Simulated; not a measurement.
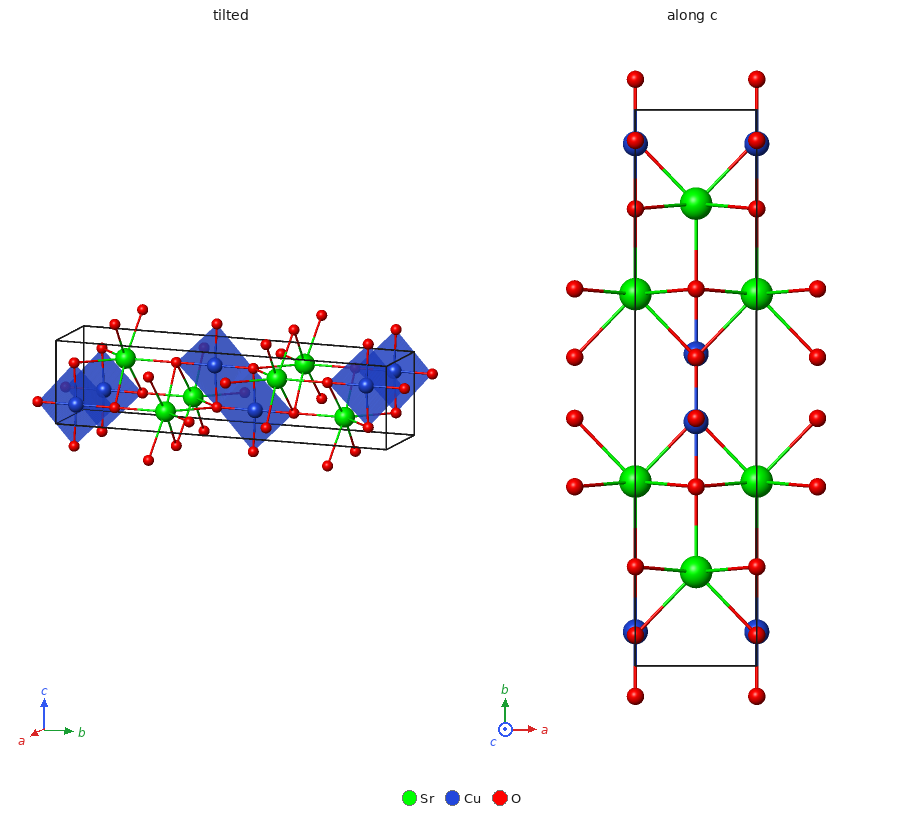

View slightly off an axis and along the c axis, drawn as a polyhedral model. The wireframe shows the conventional unit cell. Some neighbours outside the box are added. Cell: a = 3.525 Å, b = 16.143 Å, c = 3.877 Å, α = 90.00°, β = 90.00°, γ = 90.00°.

What can be read from this drawing?

- The stoichiometry is SrCuO₂.
- The atoms follow space group Cmcm (No. 63); the Bravais lattice is base-centred orthorhombic.
- Content of the cell: 4 Sr, 4 Cu, 8 O (Z = 4).
- The polyhedra are CuO4 squares; they share corners and edges.
- The coordination shell of Sr holds seven O at about 2.5 to 2.6 Å. Cu bonds to four O in a square planar arrangement at about 1.9 Å. O takes two kinds of site: 4c with three Cu and two Sr (about 1.9 Å to Cu, 2.5 Å to Sr); 4c with five Sr and one Cu in a distorted octahedral arrangement (about 2.5 to 2.6 Å to Sr, 1.9 Å to Cu). Some metal-metal contacts may not be counted.
- With all bonds counted the structure is a three-dimensional framework. Leaving out the bonds to Sr, what remains is CuO2 chains along [001].

Note that this is a structure as deposited in the Crystallography Open Database, scaled to 96.7 % of the listed volume, and that it hasn't been relaxed. An electronic-structure calculation with the program was run on it.

At this level of theory the cell isn't at rest (compressed, at 9 GPa and forces up to 0.8 eV/Å), so its distances can differ from those at equilibrium, the more so the softer the solid.

Time and hardware: the run behind this (8 atoms in its input) needed 4.8 min of wall time on one thread (processor not recorded). The program was a development build.
